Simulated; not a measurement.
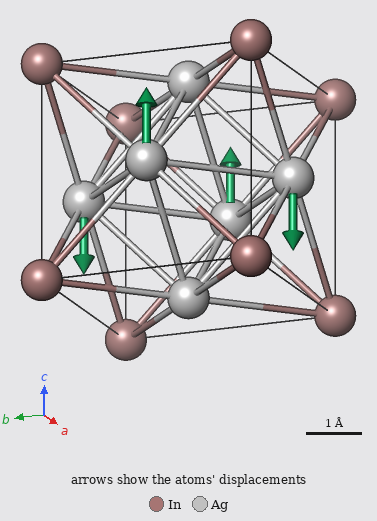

The lowest optical mode of a crystal of InAg3, space group Pm-3m (No. 221), at the zone centre. Displacements are drawn as green arrows; their common scale and sign are arbitrary. A ball-and-stick model of the cell of the calculation, seen from a free direction.

Computed with DFT PBEsol, scalar-relativistic, plane waves, PAW. Set-up: plane-wave cutoff 420 eV; k-point mesh 10 × 10 × 10; occupations fermi dirac; smearing width 0.15 eV; no spin polarisation.

The frequencies depend somewhat on the k-mesh and the smearing.

Q: Is this crystal at a minimum with respect to the drawn distortion?

A: Yes: this softest mode has a real frequency, and so have all others here. That speaks for this wave vector alone: the rest of the zone isn't judged here. This is the T₂u mode (triply degenerate; one member of the set is drawn) at 97 cm⁻¹, the lowest optical level, silent by symmetry (neither infrared- nor Raman-active). The In atoms stay at rest; atoms of one kind move against one another, with no net shift of their sublattice.

Run time: a run of the PBEsol phonon calculation behind this took 4.7 min on one thread of Arm Neoverse V1, with a peak memory of 2 GiB. Launch command: `dft run input.yaml --threads 1 --pin off --max-ram 3072MiB --backend cpu --events-out ev --progress --plain --runs-dir out`. The host was shared, so the time is rough. The program was a development build.
